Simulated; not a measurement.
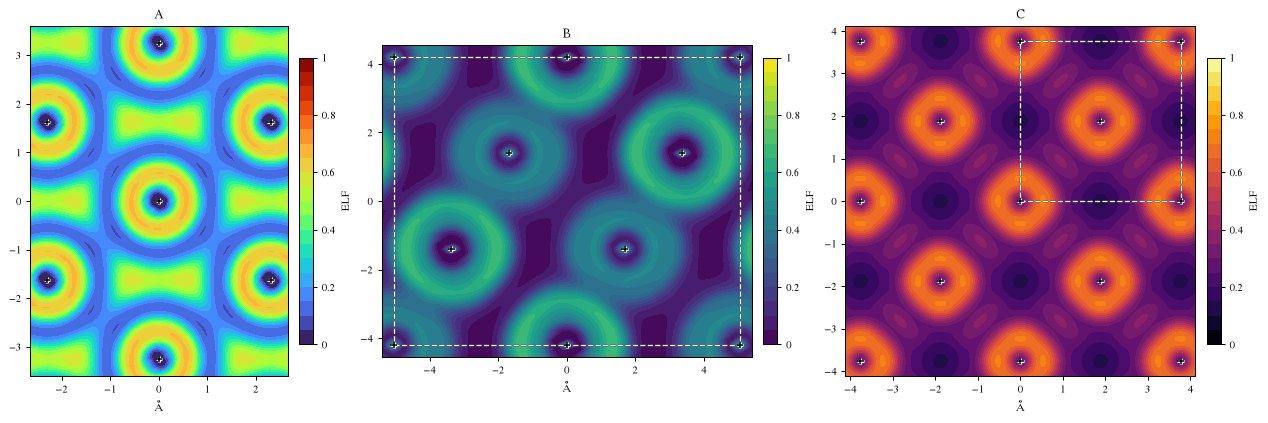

The electron localisation function of 3 systems, each on a plane through atoms (crosses mark nuclei in the plane).

Level of theory: DFT r2SCAN, scalar-relativistic, plane waves, PAW.

System 1: BiTe, the (110) plane of the conventional cell. Space group R-3m; a structure from a database of computed crystals, not necessarily the ambient phase; changed on purpose from its base cell (volume × 1.03, shape and atoms relaxed); computed without spin polarisation.

```
Bi Te
1.0
     4.84274    0.00000    0.00000
    -2.42137    4.19393    0.00000
     0.00000    0.00000   10.09996
Bi Te
3 3
Direct
  0.33333 0.66667 0.16667
  0.00000 0.00000 0.50000
  0.66667 0.33333 0.83333
  0.00000 0.00000 0.00000
  0.66667 0.33333 0.33333
  0.33333 0.66667 0.66667
```

System 2: Ir, the (010) plane of the conventional cell. Space group Fm-3m; changed on purpose from its base cell (volume × 0.94); computed pressure about 27 GPa in this cell; computed without spin polarisation.

```xyz
4
Lattice="3.7657 0.0000 0.0000 0.0000 3.7657 0.0000 0.0000 0.0000 3.7657" Properties=species:S:1:pos:R:3 pbc="T T T"
Ir    0.0000    0.0000    0.0000
Ir    1.8828    1.8828    0.0000
Ir    1.8828    0.0000    1.8828
Ir    0.0000    1.8828    1.8828
```

System 3: Ti, the (11̄0) plane of the calculation cell. Space group Im-3m; computed without spin polarisation.

### Match each panel to its system.

Panel A is system 3, Ti: the plane holds Ti. Ti–Ti (2.82 Å): the ELF is about 0.15 at the midpoint: no shared electron pair shows on this line. Panel B is system 1, BiTe: the plane holds Bi and Te. Bi–Te (3.26 Å): the ELF peaks at about 0.65 in the valence shell of Te, 1.3 Å from its nucleus, and drops to about 0.40 between the two atoms. Panel C is system 2, Ir: the plane holds Ir. Ir–Ir (2.66 Å): the ELF is about 0.35 at the midpoint.

Wall-clock times: r2SCAN single point (2 runs), 4.2 to 28 s each; r2SCAN fixed-volume relaxation (2 atoms), 58 s. They ran on one thread of various AMD EPYC and Intel Xeon processors. Launch command: `dft run input.yaml --threads 1 --pin off --max-ram 2560MiB --backend cpu --events-out ev --progress --plain --runs-dir out`. Each time covers all that its run computed. The hosts were shared with other jobs. The program was a development build.
